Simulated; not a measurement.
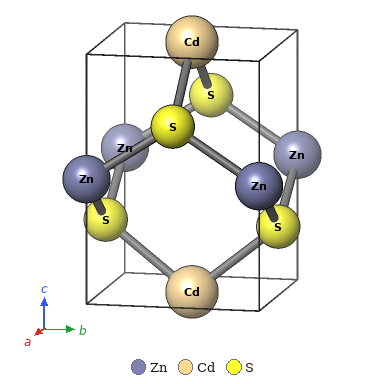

System: ZnCdS₂, space group P-4m2 (No. 115). The picture shows the cell.

Input of the run:
```
crystal:
  lattice:
    - [3.9297983957, 0.0, 0.0]
    - [0.0, 3.9297983957, 0.0]
    - [0.0, 0.0, 5.6483989616]
  atoms:
    - { symbol: Zn, position: [0.0, 0.0, 0.5] }
    - { symbol: Cd, position: [0.5, 0.5, 0.0] }
    - { symbol: S, position: [0.5, 0.0, 0.2754075576] }
    - { symbol: S, position: [0.0, 0.5, 0.7245924424] }
kpoints:
  mp_grid: { grid: [6, 6, 4] }
hamiltonian:
  xc: pbesol
scf:
  occupations: { method: fixed }
phonons:
  method: dfpt
  dielectric: true
  qpoints: [[0, 0, 0]]
  rigid_motions: translations
```

Run as:
```bash
dft run input.yaml --threads 2 --pin off --max-ram 2211MiB --backend cpu --events-out ev --progress --plain --runs-dir out
```

Calculation: Born effective charges by linear response at the zone centre, in units of the proton charge, Cartesian axes of the given cell; DFT, PBEsol, plane waves, PAW. Level: PBEsol, no spin polarisation.

- periodic directions: 3
- potentials: PAW
- wave cutoff: 420 eV
- k mesh: 6×6×4

What does the calculation give for the mean Born effective charge of each atom? The cases: Zn; Cd; S 1; S 2.

The largest in size is that of Cd, 2.12 e, and the charges add up to 0.00 e. Zn is the most anisotropic: its diagonal components run from 1.84 to 2.10 e.

```json
{"atom": "Zn", "mean Born effective charge (e)": "2.01", "Born charge xx (e)": "2.100", "Born charge zz (e)": "1.844"}
{"atom": "Cd", "mean Born effective charge (e)": "2.12", "Born charge xx (e)": "2.038", "Born charge zz (e)": "2.272"}
{"atom": "S 1", "mean Born effective charge (e)": "-2.07", "Born charge xx (e)": "-2.174", "Born charge zz (e)": "-2.058"}
{"atom": "S 2", "mean Born effective charge (e)": "-2.07", "Born charge xx (e)": "-1.965", "Born charge zz (e)": "-2.058"}
```

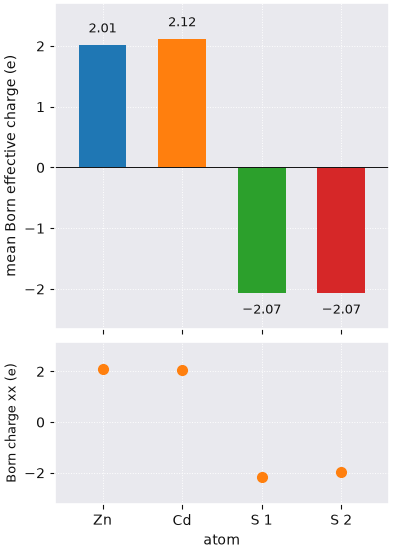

Caveats: response not fully shown to be converged on the k mesh.

The PBEsol phonon run behind this took 3.7 min (wall time) on 2 threads of Arm Neoverse N1, with a peak memory of 1 GiB. The host was shared, and the program was a development build.
